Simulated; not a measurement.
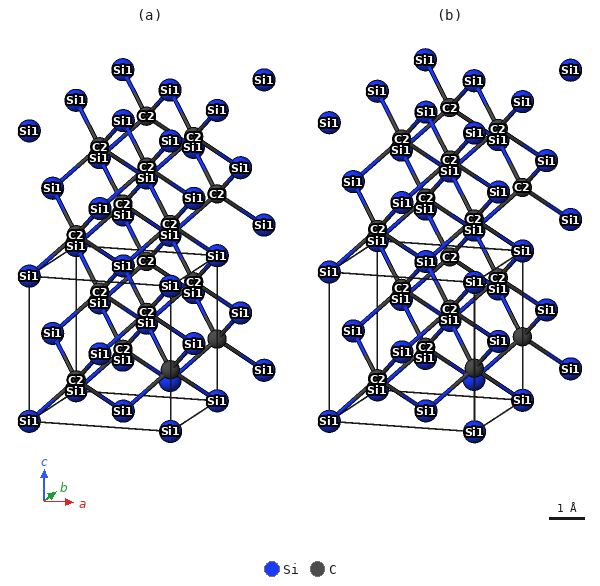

Left: a symmetric starting cell of SiC. Right: the same structure after one change, at the same scale. Style: ball-and-stick. Shown: the conventional cell (4 times the calculation's cell), repeated 1 × 2 × 2 with one cell outlined, slightly off an axis. Lengths and directions refer to the drawn axes.

Level of theory: DFT PBEsol, scalar-relativistic, plane waves, PAW. (plane-wave cutoff 420 eV; k-point mesh 12 × 12 × 12; occupations gaussian; smearing width 0.02 eV; no spin polarisation)

> What was changed?

All lengths are scaled by +2.8 % (volume +8.7 %), the atoms keeping their fractional coordinates. No relaxation follows. The starting cell wasn't computed here and needn't be at equilibrium, so the pressure needn't be due to the change alone.

> And its effect?

The pressure is −14.7 GPa (not all of it need come from the change, since the unchanged cell can be under pressure at this level too). All forces vanish by symmetry. Some distances before and after: C–Si 1.883 → 1.936 Å. The space group stays F-43m (No. 216).

Timing: the PBEsol single point behind this (2 atoms in its input) took 5 s of wall time on one thread (processor not recorded). Launch command: `dft run input.yaml --threads 1 --pin off --max-ram 1331MiB --backend cpu --events-out ev --progress --plain --runs-dir out`. The program was a development build.
